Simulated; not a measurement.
# Single-point calculation of CoO (part 3 of 3)

CoO (slab, 8 atoms in the cell); DFT, PBE, plane waves, PAW, spin-polarised; cutoff 420 eV, 9×9×1 k-mesh, Methfessel–Paxton smearing of 0.005 eV, collinear spins. The structure derives from a Materials Project entry.

```
this state was not tested for a lower state beside it, because cold or Methfessel-Paxton smearing, or corrected tetrahedra, fill the levels in a way that the test cannot read (fill_not_monotonic; see scf.lower_state_search)
SCF converged after 32 iterations
Magnetization: -0.9136 μB (45.5432 up, 46.4568 down)
Absolute magnetization: 9.7312 μB (∫|ρ↑−ρ↓|, with the PAW one-centre terms)
Spin contamination: 4.4581 ħ² per cell (⟨S²⟩ above its minimum at these occupations)
Per-site moments (μB) at R_I (Å): [(1.7665713567273584, 0.8101131448648864), (0.10398312223097926, 0.7798793465762174), (-2.107423267958665, 0.7798793465762174), (-0.1560810779347907, 0.7817979872229632), (2.007764593846028, 0.7817979872229632), (0.11452971060452928, 0.8087504512458317), (-2.145157623341848, 0.7837970544217403), (-0.291857371586772, 0.7837970544217403)]
Free energy (F): -22768.672518 eV
Harris-Foulkes:  -22768.672518 eV  (|F-HF|=2.61e-8)
Internal energy: -22768.672562 eV  (E = F + TS)
E sigma→0 (E₀):  -22768.672529 eV
Entropy (-TS):   0.000044 eV (0.006 meV/atom)
Fermi energy:    1.605644 eV
Dipole field:    D = -0.048539 V/Å  (p = -0.060374 e·Å, saw-weighted, corrected)
Work function:   Φ+ = 5.5131 eV   Φ− = 4.2848 eV
Levels:          The Fermi level and band energies are counted from a zero that moves with the ramp; work functions are not
--- Per-component energies (eV) ---
  E_band       = -2344.919626
  E_kinetic    = 2474.080579
  E_local      = -148510.537530  (includes V_loc(G=0)·N_el)
  E_nonlocal   = 2046.487864
  E_hartree    = 72464.763542
  E_xc         = -913.614009
  E_vxc        = -1173.736228  (∫ρ·V_xc dr)
  E_paw        = -6703.639148  (= ΣΔE_a)
  E_vpaw       = -2110.378000  (= ΣTr[D̂ρ^β])
  E_aug_tail   = 0.010231  (compensation charges beyond the density's cutoff)
  E_efield     = 0.001465  (sawtooth field / dipole correction)
  E_vefield    = -0.335462  (∫n·V_field dr)
  E_ewald      = 56373.774444
  E_smearing   = 0.000044  (= −TS)
  E_closure    = -0.000000  (closes the sum)
  Σ components = -22768.672518   (vs F -22768.672518, Δ=0.00e0)
--- Forces (eV/Å), atoms counted from 1 ---
  atom   1  Co     0.00000000    -0.00000000     1.47126355
  atom   2  O     -0.00000000    -0.00000000    -1.52944103
  atom   3  Co     0.00000000    -0.00000000     0.03795961
  atom   4  O      0.00000000     0.00000000     0.00078815
  atom   5  Co     0.00000000    -0.00000000     0.03958752
  atom   6  O      0.00000000     0.00000000     0.00446527
  atom   7  Co     0.00000000     0.00000000    -0.00165215
  atom   8  O      0.00000000    -0.00000000    -0.02291792
  max |Σ_I F_I| component: 5.30e-5 eV/Å
--- Band table (eV; the first three rows and the last of 24) ---
  k-point 0 ↑: bands = ["-94.9726", "-94.2178", "-92.4773", "-92.4117", "-58.3991", "-58.1815", "-58.1815", "-57.6599", "-57.6599", "-57.2482", "-55.9038", "-55.8276", "-55.8276", "-55.7353", "-55.6845", "-55.6845", "-18.4406", "-18.1261", "-17.8036", "-16.7540", "-5.2958", "-4.8825", "-4.5725", "-4.3100", "-4.3100", "-4.2805", "-4.2805", "-3.5806", "-3.5806", "-3.2490", "-3.2490", "-2.0761", "-0.5048", "-0.5048", "-0.2440", "-0.2440", "-0.0780", "0.2499", "0.5547", "0.5547", "0.7712", "0.7712", "1.6373", "1.6816", "1.6816", "1.8231", "1.8231", "2.3648", "3.3757", "3.4259", "3.6052", "3.6052", "4.2043", "4.2043", "4.6132", "5.5708", "6.1770", "6.8345", "7.1939", "7.9601", "8.5700"]
  k-point 1 ↑: bands = ["-94.9725", "-94.2176", "-92.4772", "-92.4115", "-58.3989", "-58.1832", "-58.1819", "-57.6618", "-57.6604", "-57.2480", "-55.9036", "-55.8297", "-55.8281", "-55.7351", "-55.6866", "-55.6850", "-18.3880", "-18.0743", "-17.7676", "-16.7062", "-5.2246", "-4.8660", "-4.6288", "-4.4510", "-4.2692", "-4.2683", "-4.2371", "-3.7036", "-3.5578", "-3.3483", "-3.1736", "-2.0241", "-0.5645", "-0.5125", "-0.3359", "-0.2611", "-0.0372", "0.2764", "0.5369", "0.5627", "0.7314", "0.7452", "1.4855", "1.6110", "1.6111", "1.7474", "1.8502", "2.6531", "3.2301", "3.3993", "3.5332", "3.7144", "3.9494", "4.0454", "4.9360", "5.8721", "6.4299", "7.1406", "7.4369", "8.3108", "8.7638"]
  k-point 2 ↑: bands = ["-94.9722", "-94.2173", "-92.4768", "-92.4112", "-58.3984", "-58.1877", "-58.1830", "-57.6664", "-57.6615", "-57.2474", "-55.9030", "-55.8353", "-55.8295", "-55.7346", "-55.6918", "-55.6863", "-18.2532", "-17.9388", "-17.6777", "-16.5837", "-5.1578", "-4.9349", "-4.7342", "-4.6113", "-4.2182", "-4.1659", "-4.1239", "-3.8975", "-3.5191", "-3.5006", "-2.9731", "-1.9197", "-0.7244", "-0.5091", "-0.4985", "-0.2768", "-0.1013", "0.2633", "0.4039", "0.5628", "0.5677", "0.6747", "1.2090", "1.4102", "1.4346", "1.5515", "2.2701", "2.8289", "3.0080", "3.1955", "3.3301", "3.4024", "3.6326", "4.5121", "5.7873", "6.6429", "7.1044", "7.8902", "8.1156", "9.1597", "9.3762"]
  k-point 11 ↓: bands = ["-95.2360", "-95.1488", "-92.3614", "-92.0092", "-58.5894", "-58.5365", "-58.4820", "-58.4789", "-58.3669", "-58.3647", "-55.7969", "-55.6684", "-55.6655", "-55.3980", "-55.3950", "-55.3238", "-17.8372", "-17.7431", "-17.2953", "-16.8293", "-4.9502", "-4.8320", "-4.6878", "-4.3386", "-4.3282", "-4.1891", "-4.1156", "-3.8173", "-3.7580", "-3.7136", "-3.6067", "-2.3251", "-1.5413", "-1.4715", "-0.8066", "-0.7485", "-0.5686", "-0.3547", "-0.1799", "-0.0296", "-0.0204", "0.6873", "0.8896", "0.9464", "1.2893", "1.4926", "1.5833", "1.8246", "1.9976", "2.4631", "2.5550", "2.5853", "6.9205", "8.5160", "8.6201", "8.8315", "9.1315", "9.5455", "10.2257", "10.3995", "10.6253"]
```

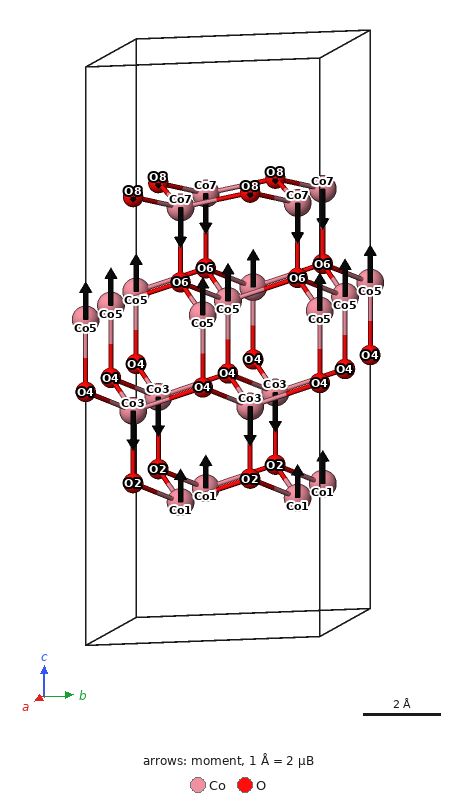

*Magnetic moments of the sites as black arrows (ball-and-stick view of the 2 × 2 repeat of the cell, with the vacuum cut short, seen slightly off an axis; atoms are numbered from 1 in the order of the input); small moments hardly show. The run is collinear, so the axis drawn is arbitrary.*

Site moments: Co7 (−2.15 μB); Co3 (−2.11 μB); Co5 (2.01 μB); Co1 (1.77 μB); O8 (−0.29 μB); O4 (−0.16 μB); O6 (0.11 μB), among others. They are counted near the atoms and needn't add up to the moment of the cell.

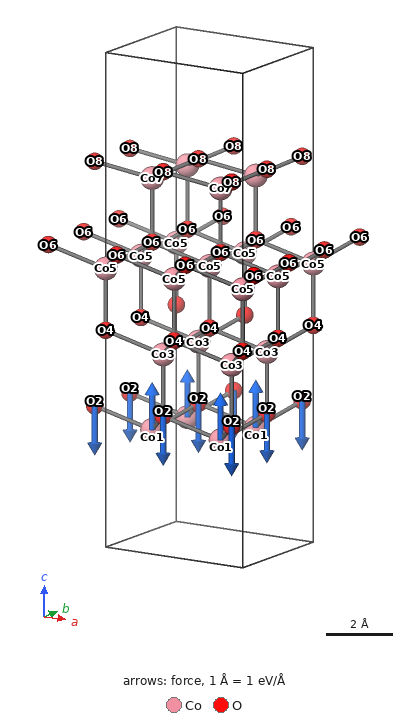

*Forces on the atoms as blue arrows (ball-and-stick view of the 2 × 2 repeat of the cell, with the vacuum cut short, seen slightly off an axis; bonded neighbours outside the cell are drawn too; atoms are numbered from 1 in the order of the input); the smallest are left out.*

The largest act on O2 (1.53 eV/Å); Co1 (1.47 eV/Å). The geometry is not a stationary point of this energy.

The run was set up as follows.

**Input**
```yaml
crystal:
  lattice:
    - [3.2047189808, 0.0, 0.0]
    - [-1.6023594904, 2.7753680493, 0.0]
    - [0.0, 0.0, 25.3055851158]
  atoms:
    - { symbol: Co, position: [0.3333333333, 0.6666666667, 0.3358942289], spin: 2.25 }
    - { symbol: O, position: [0.6666666667, 0.3333333333, 0.3619135986], spin: 0.15 }
    - { symbol: Co, position: [0.6666666667, 0.3333333333, 0.4366250344], spin: -2.25 }
    - { symbol: O, position: [0.0, 0.0, 0.4626441843], spin: -0.15 }
    - { symbol: Co, position: [0.0, 0.0, 0.5375394234], spin: 2.25 }
    - { symbol: O, position: [0.3333333333, 0.6666666667, 0.5633613126], spin: 0.15 }
    - { symbol: Co, position: [0.3333333333, 0.6666666667, 0.640838563], spin: -2.25 }
    - { symbol: O, position: [0.6666666667, 0.3333333333, 0.65792825], spin: -0.15 }
basis:
  ecutwfc: 420
kpoints:
  mp_grid: { grid: [9, 9, 1] }
hamiltonian:
  xc: pbe
scf:
  occupations: { method: methfessel_paxton, width: 0.005 }
  algorithm: density_mixing
output:
  forces: true
  eigenvalues: true
magnetization:
  spin_polarized: true
efield:
  axis: 3
  dipole_correction: true
  ramp_width: 0.04
```

Launch command:
```bash
dft run input.yaml --threads 2 --pin off --max-ram 5120MiB --backend cpu --events-out ev --progress --plain --runs-dir out
```

**Results in brief**

| quantity | value |
| --- | --- |
| outcome | converged |
| electrons treated | 92 |
| free energy | −22768.6725 eV |
| Fermi energy | 1.606 eV |
| gap on the k-point mesh | none (metallic) |
| net moment of the cell | −0.91 μB |
| integrated absolute moment | 9.73 μB |
| largest force (length of the vector) | 1.529 eV/Å |
| hardware | 2 threads of Intel Xeon (Granite Rapids), 192 GiB of memory available, shared host |
| wall time | 22 s (CPU time 43 s) |
| peak memory | 0.67 GiB |

Settings noted for this run: scf.occupations.method set to methfessel_paxton (from gaussian); scf.occupations.width set to 0.005 (from 0.05); scf.algorithm set to density_mixing. Warnings of the run: no lower state was ruled out.
